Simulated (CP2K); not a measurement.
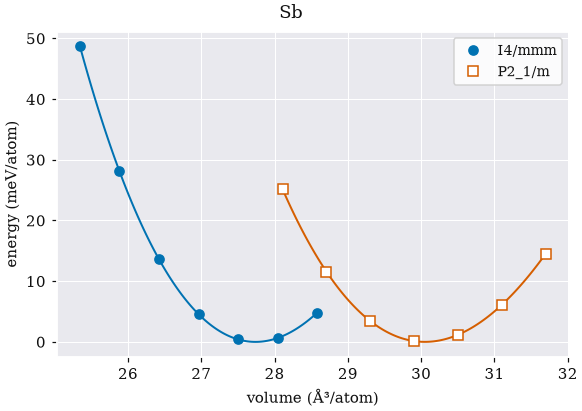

The plot gives the computed energy against volume, with one curve for each structure, for Sb. Each energy curve has its own zero, so the curves don't rank the structures.

How it was computed, with CP2K 2026.2: DFT in Gaussian orbitals with a plane-wave density, no spin polarisation; energies at scaled volumes of the given cell, shape and fractions fixed, counted from the fit's minimum, third-order Birch-Murnaghan fit. Level: PBEsol.

| setting | value |
| --- | --- |
| occupations | Fermi–Dirac |
| smearing width | 0.05 eV |
| potentials | GTH PBE with UZH TZVP basis |
| density cutoff | 6123 eV |

Settings that differ: I4/mmm: k mesh 12×12×12; P2_1/m: k mesh 9×6×6.

Order the curves by fitted equilibrium volume, smallest first.

I4/mmm 27.739, P2_1/m 30.050 Å³/atom.

Order the curves by fitted bulk modulus, smallest first.

P2_1/m 56.8, I4/mmm 63.8 GPa.

Keep in mind: the atomic fractions, and in a volume scan the shape, are frozen while scaling, which makes layered, chain and framework solids too stiff.

Of two timed runs behind this (PBEsol equation of state), the shorter needed 65 s of wall time and the longer 89 s, on one thread of Arm Neoverse V2. The hosts were shared with other jobs, which can slow a run.
